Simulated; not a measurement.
**What a change does: single-point calculation on Ge**

System: Ge (Fd-3m, 2 atoms in the cell).
Method of run A: DFT PBE+D3(BJ), scalar-relativistic, plane waves, PAW, no spin polarisation.

The structure derives from an entry of the Crystallography Open Database. Text and figures count atoms from 1; the logs count them from 0 in places.

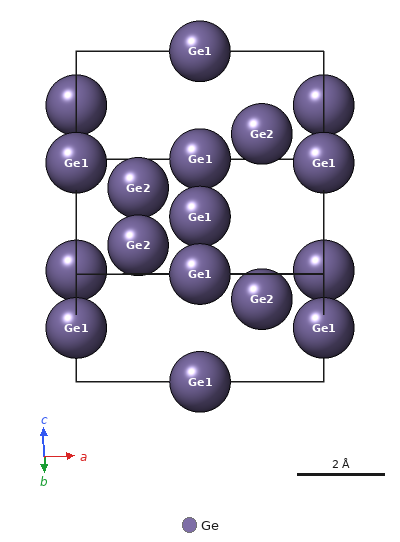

The structure (spheres-only view of the cell 4 times as large as that of the calculation, set on its symmetry axes, seen at an oblique angle; atoms are numbered from 1 in the order of the input). An atom can appear more than once, as a periodic image.

Input, run A:
```yaml
crystal:
  lattice:
    - [4.0300734025, 0.0, 0.0]
    - [-2.0150367013, 3.4901459457, 0.0]
    - [-2.0150367013, 1.1633819819, 3.2905411541]
  atoms:
    - { symbol: Ge, position: [0.5, 0.5, 0.5] }
    - { symbol: Ge, position: [0.75, 0.25, 0.25] }
basis:
  ecutwfc: 420
kpoints:
  mp_grid: { grid: [9, 9, 11] }
hamiltonian:
  xc: pbe
  dispersion: d3bj
scf:
  occupations: { method: gaussian, width: 0.1 }
output:
  forces: true
  stress: true
  eigenvalues: true
```

Command:
```bash
dft run input.yaml --threads 4 --pin off --max-ram 10240MiB --backend cpu --events-out ev --progress --plain --runs-dir out
```

Hardware: 4 threads of AMD EPYC (Zen 5), 32 GiB of memory available, shared host.

Output, shortened to warnings, some set-up lines, iterations and results (run A):
```
Warning: crystal.symmetry: narrowed to the stabiliser of the k-point mesh — unitary ops 48 → 4; excluded 44 operations that carry a point of the 9×9×11 mesh (shift [0, 0, 0]) off the mesh (the run samples exactly the mesh kpoints.mp_grid names, as under crystal.symmetry.detect: false, and its converged state has the mesh's symmetry, not the crystal's; ε∞, the Born charges and the force constants …
Basis set: ecut = 420 eV, 893 PW (Γ), exchange–correlation on 54×54×54 points (8 copies of the dense FFT grid, shifted against one another)
Symmetry: 4 space group operations
k-points: 250 of 891
Initial density: superposition of atomic densities (neutral atoms: chi_scale 0, normalization atom), corrected by the library's trained network
[...]
SCF iter   1: F=—  HF=-8590.536645 eV  |F-HF|=—  |Δ(HF+E_count)|=         —  Δρ=1.38e-3  dr2=1.01e-3  ethr=1.77e-3  ⟨swp⟩=5.8  Hψ=21256  notcnv=0
SCF iter   2: F=—  HF=-8590.536240 eV  |F-HF|=—  |Δ(HF+E_count)|=   4.04e-4  Δρ=9.02e-4  dr2=2.68e-4  ethr=3.61e-6  ⟨swp⟩=2.0  Hψ=9414  notcnv=0
SCF iter   3: F=—  HF=-8590.536252 eV  |F-HF|=—  |Δ(HF+E_count)|=   1.21e-5  Δρ=2.82e-4  dr2=2.89e-5  ethr=9.56e-7  ⟨swp⟩=2.0  Hψ=8001  notcnv=0
SCF iter   4: F=—  HF=-8590.536293 eV  |F-HF|=—  |Δ(HF+E_count)|=   4.08e-5  Δρ=8.11e-5  dr2=2.54e-6  ethr=1.03e-7  ⟨swp⟩=2.0  Hψ=5505  notcnv=0
SCF iter   5: F=-8590.536294 eV  HF=-8590.536294 eV  |F-HF|=3.81e-8  |Δ(HF+E_count)|=   7.57e-7  Δρ=1.32e-5  dr2=4.10e-8  ethr=9.09e-9  ⟨swp⟩=2.0  Hψ=8005  notcnv=0
SCF iter   6: F=-8590.536294 eV  HF=-8590.536294 eV  |F-HF|=1.59e-9  |Δ(HF+E_count)|=   1.73e-8  Δρ=1.65e-6  dr2=7.57e-10  ethr=1.47e-10  ⟨swp⟩=2.1  Hψ=14470  notcnv=0
SCF 1 converged in 6 iterations: F = -8590.536294 eV  dr2 = 7.57e-10
SCF converged after 6 iterations
Free energy (F): -8590.536294 eV
Harris-Foulkes:  -8590.536294 eV  (|F-HF|=1.59e-9)
Internal energy: -8590.536000 eV  (E = F + TS)
E sigma→0 (E₀):  -8590.536147 eV
Entropy (-TS):   -0.000294 eV (-0.147 meV/atom)
Fermi energy:    8.301927 eV
--- Per-component energies (eV) ---
  E_band       = -305.358486
  E_kinetic    = 222.609247
  E_local      = -4972.384674  (includes V_loc(G=0)·N_el)
  E_nonlocal   = 836.867613
  E_hartree    = 2181.096151
  E_xc         = -151.008593
  E_vxc        = -129.037343  (∫ρ·V_xc dr)
  E_paw        = -4039.597217  (= ΣΔE_a)
  E_vpaw       = -625.608748  (= ΣTr[D̂ρ^β])
  E_aug_tail   = 0.000600  (compensation charges beyond the density's cutoff)
  E_ewald      = -2667.537975
  E_disp       = -0.581152  (pairwise vdW)
  E_smearing   = -0.000294  (= −TS)
  E_closure    = -0.000000  (closes the sum)
  Σ components = -8590.536294   (vs F -8590.536294, Δ=0.00e0)
--- Forces (eV/Å), atoms counted from 1 ---
  atom   1  Ge    -0.00098733     0.00057003    -0.00319026
  atom   2  Ge     0.00098733    -0.00057003     0.00319026
  max |Σ_I F_I| component: 0.00e0 eV/Å
--- Stress (GPa, compression-positive) ---
        0.024878       0.002882      -0.006027
        0.002882       0.028206       0.003480
       -0.006027       0.003480       0.007939
  P = ⅓ Tr σ = 0.0203 GPa (0.203 kbar)
```

For run B the input was changed thus:
```diff
-  ecutwfc: 420
+  ecutwfc: "250 eV"
+  convergence: { dr2_threshold: 1.0e-06 }
```

Predict how the results change.

The free energy of run B is 1233.9 meV per atom higher, which comes mainly from the change of cutoff or grids; a solver setting shouldn't move a converged energy. The pressure goes from 0.02 to 0.99 GPa. More plane waves can only lower the energy of a fixed Hamiltonian, so the higher cutoff gives the lower value. The number of SCF iterations is the same. The plane waves at Γ go from 893 to 411.

Output, shortened to warnings, some set-up lines, iterations and results (run B):
```
Warning: basis.ecutwfc = 250 eV is below the records' recommended 420 eV, and the density's cutoff is lower with it unless basis.ecutrho_ratio is high enough to keep the records' density cutoff: compare with a run at a higher cutoff
Warning: crystal.symmetry: narrowed to the stabiliser of the k-point mesh — unitary ops 48 → 4; excluded 44 operations that carry a point of the 9×9×11 mesh (shift [0, 0, 0]) off the mesh (the run samples exactly the mesh kpoints.mp_grid names, as under crystal.symmetry.detect: false, and its converged state has the mesh's symmetry, not the crystal's; ε∞, the Born charges and the force constants …
Warning: scf.convergence.dr2_threshold = 1e-6 eV is looser than this run's default, which is 1e-7 eV or tighter. The error in the forces grows as the threshold's square root, so leave the key out unless less accurate forces are enough
Warning: output.stress: scf.convergence.dr2_threshold = 1e-6 eV is looser than the 2e-10 eV advised for a printed stress (1e-10 eV for each atom of the cell: 2). What an SCF threshold leaves in a stress goes as its square root, and in the free energy as the threshold itself, and one threshold admits the most on a small cell: of the crystals measured, under no hybrid functional and no lock of the …
Basis set: ecut = 250 eV, 411 PW (Γ), exchange–correlation on 48×48×48 points (8 copies of the dense FFT grid, shifted against one another)
Symmetry: 4 space group operations
k-points: 250 of 891
Initial density: superposition of atomic densities (neutral atoms: chi_scale 0, normalization atom), corrected by the library's trained network
[...]
SCF iter   1: F=—  HF=-8588.315149 eV  |F-HF|=—  |Δ(HF+E_count)|=         —  Δρ=7.65e-3  dr2=1.09e-2  ethr=1.77e-3  ⟨swp⟩=3.9  Hψ=18206  notcnv=0
SCF iter   2: F=—  HF=-8588.076952 eV  |F-HF|=—  |Δ(HF+E_count)|=   2.38e-1  Δρ=9.34e-3  dr2=2.33e-2  ethr=3.90e-5  ⟨swp⟩=2.0  Hψ=11000  notcnv=0
SCF iter   3: F=—  HF=-8588.069250 eV  |F-HF|=—  |Δ(HF+E_count)|=   7.70e-3  Δρ=2.93e-3  dr2=1.77e-3  ethr=3.90e-5  ⟨swp⟩=2.0  Hψ=5501  notcnv=0
SCF iter   4: F=—  HF=-8588.068591 eV  |F-HF|=—  |Δ(HF+E_count)|=   6.59e-4  Δρ=2.80e-4  dr2=2.54e-5  ethr=6.31e-6  ⟨swp⟩=2.0  Hψ=8006  notcnv=0
SCF iter   5: F=—  HF=-8588.068575 eV  |F-HF|=—  |Δ(HF+E_count)|=   1.68e-5  Δρ=2.17e-5  dr2=1.04e-7  ethr=9.07e-8  ⟨swp⟩=2.0  Hψ=5498  notcnv=0
SCF iter   6: F=-8588.068575 eV  HF=-8588.068575 eV  |F-HF|=9.09e-10  |Δ(HF+E_count)|=   3.88e-8  Δρ=1.60e-6  dr2=1.20e-9  ethr=3.71e-10  ⟨swp⟩=1.1  Hψ=14346  notcnv=0
SCF 1 converged in 6 iterations: F = -8588.068575 eV  dr2 = 1.20e-9
SCF converged after 6 iterations
Free energy (F): -8588.068575 eV
Harris-Foulkes:  -8588.068575 eV  (|F-HF|=9.09e-10)
Internal energy: -8588.068233 eV  (E = F + TS)
E sigma→0 (E₀):  -8588.068404 eV
Entropy (-TS):   -0.000341 eV (-0.171 meV/atom)
Fermi energy:    8.256091 eV
--- Per-component energies (eV) ---
  E_band       = -326.689846
  E_kinetic    = 224.636686
  E_local      = -4983.182378  (includes V_loc(G=0)·N_el)
  E_nonlocal   = 865.965383
  E_hartree    = 2190.237151
  E_xc         = -150.703815
  E_vxc        = -128.635452  (∫ρ·V_xc dr)
  E_paw        = -4066.805642  (= ΣΔE_a)
  E_vpaw       = -685.853478  (= ΣTr[D̂ρ^β])
  E_aug_tail   = -0.096490  (compensation charges beyond the density's cutoff)
  E_ewald      = -2667.537975
  E_disp       = -0.581152  (pairwise vdW)
  E_smearing   = -0.000341  (= −TS)
  E_closure    = -0.000000  (closes the sum)
  Σ components = -8588.068575   (vs F -8588.068575, Δ=0.00e0)
--- Forces (eV/Å), atoms counted from 1 ---
  atom   1  Ge    -0.00115884     0.00066905    -0.00273350
  atom   2  Ge     0.00115884    -0.00066905     0.00273350
  max |Σ_I F_I| component: 0.00e0 eV/Å
--- Stress (GPa, compression-positive) ---
        1.027417      -0.013562       0.014446
       -0.013562       1.011758      -0.008341
        0.014446      -0.008341       0.934686
  P = ⅓ Tr σ = 0.9913 GPa (9.913 kbar)
```

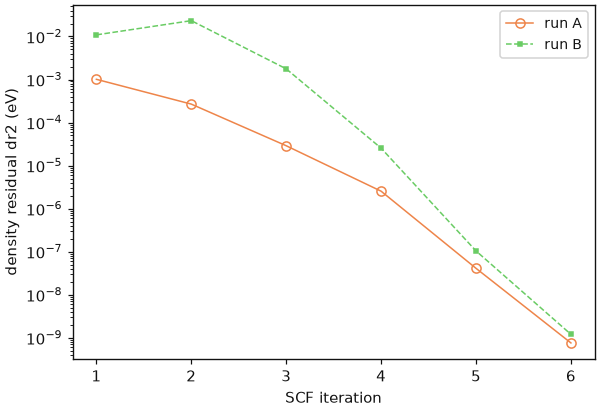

Convergence of the two runs: density residual dr2 against the SCF iteration. Run A takes 6 iterations in all, and run B takes 6.

The two runs side by side:

```tsv
quantity	run A	run B
outcome	converged	converged
free energy per atom (eV)	−4295.2681	−4294.0343
gap on the mesh (eV)	0.00	0.00
pressure (GPa)	0.02	0.99
largest force (eV/Å)	0.003	0.003
SCF iterations	6	6
irreducible k-points	250	250
plane waves at Γ	893	411
wall time (shared host)	0.9 s	0.56 s
```

For run A: Warnings: the k-point mesh lowers the symmetry that the run can use. For run B: These settings are looser than, or depart from, a standard set-up, so the numbers are not reference values for this system. Warnings: the cutoff is below the recommended one; the SCF threshold is loose for the printed forces; the SCF threshold is looser than advised for the printed stress; the k-point mesh lowers the symmetry that the run can use.
